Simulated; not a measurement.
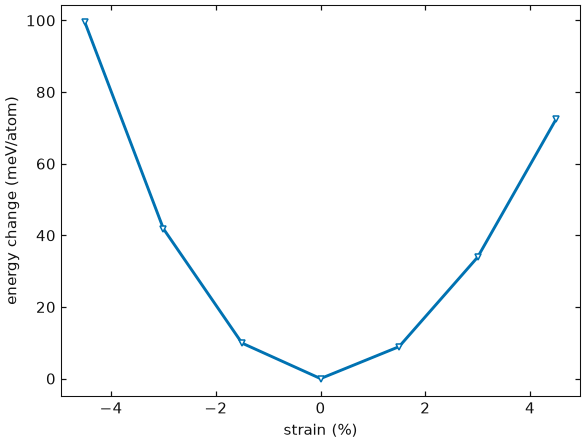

Plotted: energy change against strain.

Computed with an electronic-structure code: energy, stress and cell of a relaxed crystal along a series of strains, atoms and what the cell freedom names relaxed within the symmetry; stress is positive in compression; plane waves with PAW datasets, Γ-centred k mesh; energies extrapolated to zero smearing. Level: PBE, no spin polarisation.

**For which of these solids was it computed?**
A. ZrSi, Cmcm (No. 63), 17.7 Å³/atom, strain kind clamped c
B. MgTe, P6_3/mmc (No. 194), 26.7 Å³/atom, strain kind uniaxial c
C. BaSrO₂, P4/mmm (No. 123), 19.7 Å³/atom, strain kind isotropic

C, BaSrO₂: energy change from 0.00 meV/atom to 99.46 meV/atom. The others give: MgTe, energy change from 0.00 meV/atom to 6.01 meV/atom; ZrSi, energy change from 0.00 meV/atom to 30.08 meV/atom.

For MgTe, limits of the calculation: a crossing between the sampled k points may be missed; structure snapped to symmetry.

Time and hardware: 21 timed runs behind this (inputs of 4 to 8 atoms) took 2.1 to 96 s of wall time each (median 19 s), on one thread of various Arm Neoverse and Intel Xeon processors. The hosts were shared, and the program was a development build.
